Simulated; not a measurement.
## Electronic structure of SiMo27H9C2N (slab) in real space

Input

```
crystal:
  lattice:
    - [8.1325419176, 0.0, 0.0]
    - [-2.7108473059, 7.6674340509, 0.0]
    - [0.0, 0.0, 24.4210951133]
  atoms:
    - { symbol: Mo, position: [0.1666666667, 0.1666666667, 0.327585637] }
    - { symbol: Mo, position: [0.1666666667, 0.5, 0.327585637] }
    - { symbol: Mo, position: [0.1666666667, 0.8333333333, 0.327585637] }
    - { symbol: Mo, position: [0.5, 0.1666666667, 0.327585637] }
    - { symbol: Mo, position: [0.5, 0.5, 0.327585637] }
    - { symbol: Mo, position: [0.5, 0.8333333333, 0.327585637] }
    - { symbol: Mo, position: [0.8333333333, 0.1666666667, 0.327585637] }
    - { symbol: Mo, position: [0.8333333333, 0.5, 0.327585637] }
    - { symbol: Mo, position: [0.8333333333, 0.8333333333, 0.327585637] }
    - { symbol: Mo, position: [0.3333333333, 0.3333333333, 0.4155752141] }
    - { symbol: Mo, position: [0.3333333333, 0.6666666667, 0.4155752141] }
    - { symbol: Mo, position: [0.3333333333, 0.0, 0.4155752141] }
    - { symbol: Mo, position: [0.6666666667, 0.3333333333, 0.4155752141] }
    - { symbol: Mo, position: [0.6666666667, 0.6666666667, 0.4155752141] }
    - { symbol: Mo, position: [0.6666666667, 0.0, 0.4155752141] }
    - { symbol: Mo, position: [0.0, 0.3333333333, 0.4155752141] }
    - { symbol: Mo, position: [0.0, 0.6666666667, 0.4155752141] }
    - { symbol: Mo, position: [0.0, 0.0, 0.4155752141] }
    - { symbol: Mo, position: [0.5, 0.5, 0.5035600723] }
    - { symbol: Mo, position: [0.5, 0.8333333333, 0.5035600723] }
    - { symbol: Mo, position: [0.5, 0.1666666667, 0.5035600723] }
    - { symbol: Mo, position: [0.8333333333, 0.5, 0.5035600723] }
    - { symbol: Mo, position: [0.8333333333, 0.8333333333, 0.5035600723] }
    - { symbol: Mo, position: [0.8333333333, 0.1666666667, 0.5035600723] }
    - { symbol: Mo, position: [0.1666666667, 0.5, 0.5035600723] }
    - { symbol: Mo, position: [0.1666666667, 0.8333333333, 0.5035600723] }
    - { symbol: Mo, position: [0.1666666667, 0.1666666667, 0.5035600723] }
    - { symbol: Si, position: [0.6046486407, 0.0602377995, 0.6390617763] }
    - { symbol: "N", position: [0.4546291607, 0.168842347, 0.6605677734] }
    - { symbol: C, position: [0.5140042112, 0.3481555754, 0.6395122065] }
    - { symbol: C, position: [0.2797516265, 0.0731345487, 0.6395122065] }
    - { symbol: H, position: [0.7797402907, 0.1548087093, 0.6604776873] }
    - { symbol: H, position: [0.6111111111, 0.0555555556, 0.5789047689] }
    - { symbol: H, position: [0.5465084823, -0.1190195068, 0.6604776873] }
    - { symbol: H, position: [0.424163889, 0.4171670255, 0.6532708033] }
    - { symbol: H, position: [0.6452103646, 0.4215914642, 0.6561699362] }
    - { symbol: H, position: [0.5197297966, 0.350915943, 0.5939450444] }
    - { symbol: H, position: [0.185727672, 0.1372329362, 0.6532708033] }
    - { symbol: H, position: [0.2781981257, 0.0673471187, 0.5939450444] }
    - { symbol: H, position: [0.2334898439, -0.0617935958, 0.6561699362] }
basis:
  ecutwfc: 420
kpoints:
  mp_grid: { grid: [3, 3, 1] }
hamiltonian:
  xc: pbe
  dispersion: d3bj
scf:
  occupations: { method: gaussian, width: 0.1 }
output:
  forces: true
  eigenvalues: true
  write_density: true
  write_potential: true
  elf: true
  volumetric_format: npy
relax:
  adjacent_minimum: "off"
  f_tol: 0.04
  max_steps: 100
  constraints: [{ sites: [0, 1, 2, 3, 4, 5, 6, 7, 8] }]
efield:
  axis: 3
  dipole_correction: true
  ramp_width: 0.04
```

Launched as:

```sh
dft run input.yaml --threads 8 --pin off --max-ram 20480MiB --backend cpu --events-out ev --progress --plain --runs-dir out
```

The fields are those of the relaxed geometry.

Computed without spin polarisation.

These are results of an electronic-structure code, DFT PBE+D3(BJ), scalar-relativistic, plane waves, PAW, not measurements.

In a PAW calculation such maps are meaningful between the atoms, not at the nuclei.

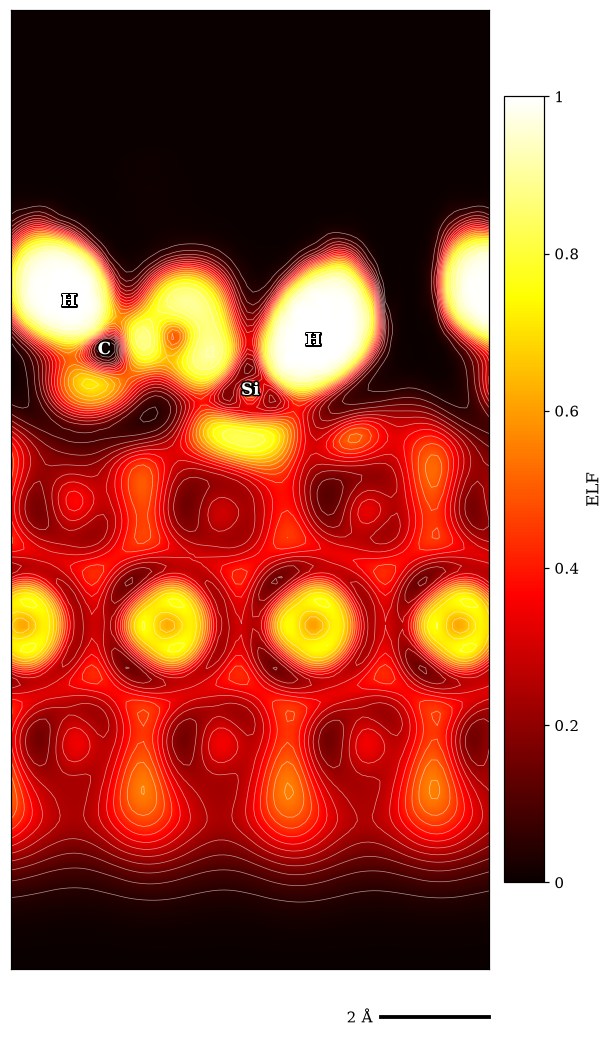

Figure 1. ELF on the (010) plane of the calculation cell, a cut from vacuum to vacuum.

### Describe what can be read from this map.

- The section cuts through Si, C and H sites.
- Atoms just off the plane (Mo, 0.3 Å away and N, 0.3 Å away) can leave unmarked features too.
- C–H (1.10 Å): the ELF climbs to about 1 towards the hydrogen, as it does in any bond to H; a covalent bond by its length.
- Si–H (1.50 Å): the ELF is about 1 at the midpoint (a covalent bond by its length).
- The ELF also peaks beside N, away from the bonds: lone-pair regions.

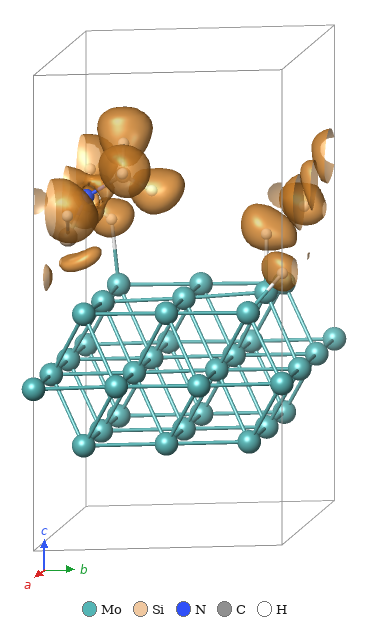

Figure 2. Isosurface of the electron localisation function at 0.75 (orange), seen slightly off an axis. Only the valence region is drawn (cores and ρ < 0.01 e/Å³ removed). Sticks mark near contacts.

### Identify the bonds, lone pairs and shells in this picture.

At this value the surface marks out nine regions around hydrogen nuclei, one region on N in which the atom's valence shell and bonds are merged and one region wrapped around Si (its valence shell), counted in one cell of 40 atoms. Counts are for one cell; the picture repeats the cell along the surface. Profiles from the grid: C–N (1.43 Å): the ELF peaks at about 0.90 between the atoms.

### Metal or insulator at this level of theory?

It has no gap at the Fermi level at this level of theory.

Time and hardware: the PBE+D3(BJ) relaxation behind this (40 atoms in its input) took 7.4 min of wall time on 8 threads of Intel Xeon Platinum 8559C (Emerald Rapids), with a peak memory of 7.4 GiB. The host was shared, so the time is rough. The program was a development build.
